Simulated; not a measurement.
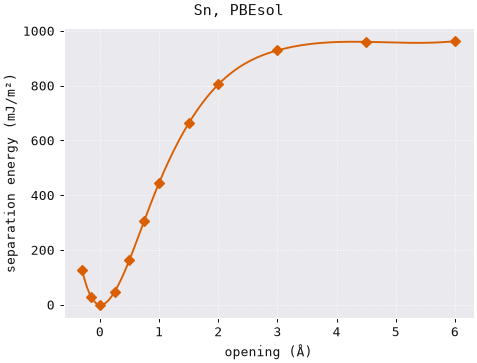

Plotted: separation energy against opening for Sn, space group I4/mmm (No. 139).

Structure:
```xyz
4
Lattice="-1.6173 -1.6173 -2.5339 -1.6173 -1.6173 2.5339 -6.4693 6.4693 0.0000" Properties=species:S:1:pos:R:3 pbc="T T T"
Sn   -2.4260   -0.8087    0.0000
Sn   -5.6606    5.6606    0.0000
Sn   -5.6606    2.4260    0.0000
Sn   -2.4260    2.4260    0.0000
```

Method: rigid opening of a crystal across a plane by lengthening cell vector c along the normal, one cut a cell, unrelaxed, by plane-wave density functional theory with PAW datasets, free energies less that of the undisturbed cell; scalar-relativistic. Level: PBEsol, no spin polarisation.

wave cutoff 420 eV; k mesh 17×17×7; occupations Gaussian; smearing width 0.15 eV; k shift (0, 0, 0) (mesh steps); start relaxed; height of the cut 0 (fraction of cell vector c).

From this curve and the settings, what does the calculation give for the traction at the same points?

The traction goes from −9.16 GPa at opening −0.30 Å to 0.01 GPa at 6.00 Å, not monotonically, with a high of 5.82 GPa at 0.75 Å.

| opening (Å) | traction (GPa) |
| --- | --- |
| −0.30 | −9.16 |
| −0.15 | −4.04 |
| 0.00 | −0.13 |
| 0.25 | 3.58 |
| 0.50 | 5.40 |
| 0.75 | 5.82 |
| 1.00 | 5.14 |
| 1.50 | 3.57 |
| 2.00 | 2.17 |
| 3.00 | 0.57 |
| 4.50 | 0.04 |
| 6.00 | 0.01 |

Time and hardware: 12 of the runs behind this (PBEsol single point; inputs of 4 atoms) took 8.9 to 16 s of wall time each (median 11 s), on 2 threads of AMD EPYC 9R45 (Zen 5). Launch command: `dft run input.yaml --threads 2 --pin off --max-ram 5120MiB --backend cpu --events-out ev --progress --plain --runs-dir out`. The hosts were shared, so the times are rough. The program was a development build.
